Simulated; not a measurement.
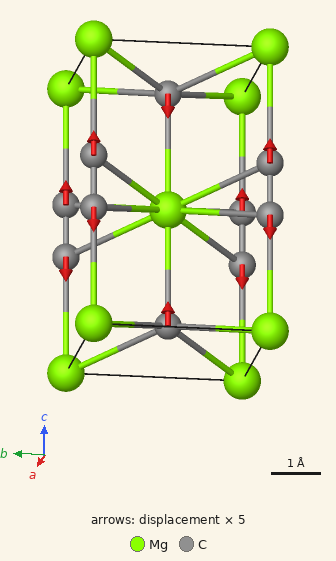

This is a relaxation of a crystal of MgC₂ (a generated structure, set up in I4/mmm) (coarse preliminary run). The starting structure is drawn; red arrows show the displacements (the part carried along by the change of the cell is left out), magnified 5 times.

The picture is a ball-and-stick view of the conventional cell (2 times the calculation's cell), seen from a free direction. Lengths and directions refer to the drawn axes.

Case: Sr → Mg on all its sites, cell and atoms relaxed.

These are results of DFT r2SCAN, scalar-relativistic, plane waves, PAW, not measurements.

Input file:
```yaml
crystal:
  lattice:
    - [-1.837719208, 1.837719208, 3.049732565]
    - [1.837719208, -1.837719208, 3.049732565]
    - [1.837719208, 1.837719208, -3.049732565]
  atoms:
    - { symbol: Mg, position: [0.0, 0.0, 0.0] }
    - { symbol: C, position: [0.4079580041, 0.4079580041, 0.0] }
    - { symbol: C, position: [0.5920419959, 0.5920419959, 0.0] }
basis:
  ecutwfc: 500
kpoints:
  mp_grid: { grid: [8, 8, 8] }
hamiltonian:
  xc: r2scan
scf:
  occupations: { method: gaussian, width: 0.1 }
output:
  forces: true
  stress: true
  eigenvalues: true
relax:
  adjacent_minimum: "off"
  f_tol: 0.05
  max_steps: 60
  cell: { stress_tol: 0.5 }
```

Command:
```bash
dft run input.yaml --threads 1 --pin off --max-ram 2560MiB --backend cpu --events-out ev --progress --plain --runs-dir out
```

Atoms of which element are displaced furthest, and by how much?

Carbon: up to 0.11 Å, against 0.00 Å for magnesium.

What happened in the run?

Over 3 accepted moves (4 points after the start) the energy falls by 1.210 eV per cell of the calculation. Largest force component: 16 eV/Å at the start, 0.047 eV/Å at the end. The pressure goes from 11.88 to 0.32 GPa. The SCF was repeated once at an unchanged geometry on a basis and grid sized afresh for the cell, which shifted the energy by 1.3 meV per cell of the calculation at most. The largest moves relative to the cell, 0.11 Å, are those of C2 and C3. C2 goes along −c. Mg stays in place. The volume changes by −11.3 %, with a = b 3.675 → 3.606 Å (−1.9 %), c 6.099 → 5.625 Å (−7.8 %). Among the contacts that change: Mg1–C2 2.488 → 2.188 Å, C2–C3 1.123 → 1.250 Å, Mg1–C2 (another image) 2.659 → 2.625 Å. Among the angles between lasting bonds that change: Mg1–C2–Mg1 155.6° → 152.5°. The space group stays I4/mmm (No. 139). The run took 21 s on 1 thread of Arm Neoverse V2, on a shared host, peak memory 0.44 GiB.
